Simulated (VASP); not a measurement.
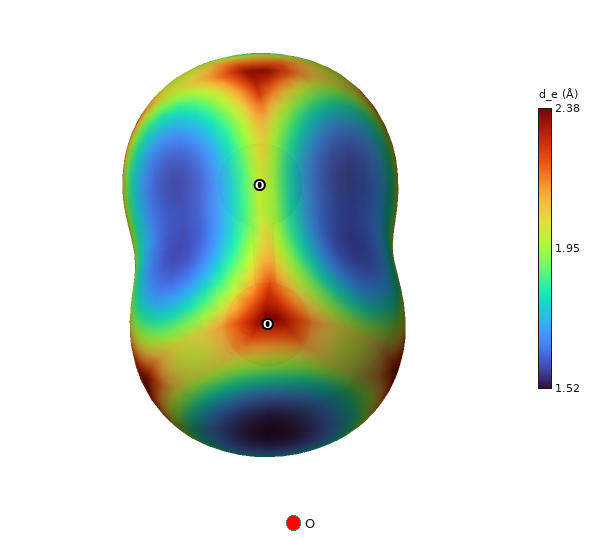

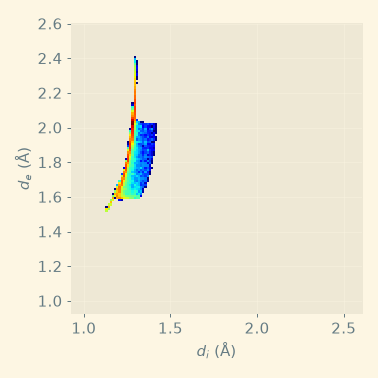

Hirshfeld surface computed for one O$_{2}$ unit (covalently bonded non-metal atoms) in BaO$_{2}$ (I4/mmm), coloured by d_e. The second picture is its fingerprint plot, coloured by area on a logarithmic scale (blue little, red much).

The surface is where the fragment's share of the procrystal density (the sum of the densities of spherically averaged neutral Hartree-Fock atoms) equals one half. d_i and d_e are the distances from the surface to the nearest nucleus inside and outside. From Rb on the atoms have core potentials, so only their outer electrons count.

Source of the atomic positions: an entry of the Crystallography Open Database, as set up for an electronic-structure calculation.

Space group I4/mmm (No. 139). a = 3.802 Å, b = 3.802 Å, c = 6.779 Å, α = 90.00°, β = 90.00°, γ = 90.00°
```json
{"atom": "Ba", "site": "2a", "symmetry": "4/mmm", "x": "0.0000", "y": "0.0000", "z": "0.0000"}
{"atom": "O", "site": "4e", "symmetry": "4mm", "x": "0.5000", "y": "0.5000", "z": "0.1093"}
```

Question: What is the shortest distance from the fragment to an atom outside it?

Answer: O–Ba, 2.65 Å.

Question: How is the surface shared among contacts (nearest atom inside ··· nearest atom outside)?

Answer: O···Ba 91 %, O···O 9.2 %. The surface faces 6 neighbours with more than 2 % of its area each: 6 Ba.

Question: Give the size and shape of the surface.

Answer: It encloses about 15.1 Å³, has an area of about 31 Å² and a globularity of 0.94 (1 for a sphere).

Question: Where does the fingerprint reach closest to the origin?

Answer: The smallest d_i + d_e is about 2.6 Å, which belongs to the shortest contact, O···Ba at 2.65 Å; d_e runs from 1.52 to 2.38 Å.

Time and hardware: the PBE single point behind this (3 atoms in its input) needed 2.3 min of wall time on one MPI rank of Intel Xeon Platinum 8488C (Sapphire Rapids). Command: `mpirun -np 1 vasp_std > vasp.out`. The host was shared with other jobs, which can slow a run.
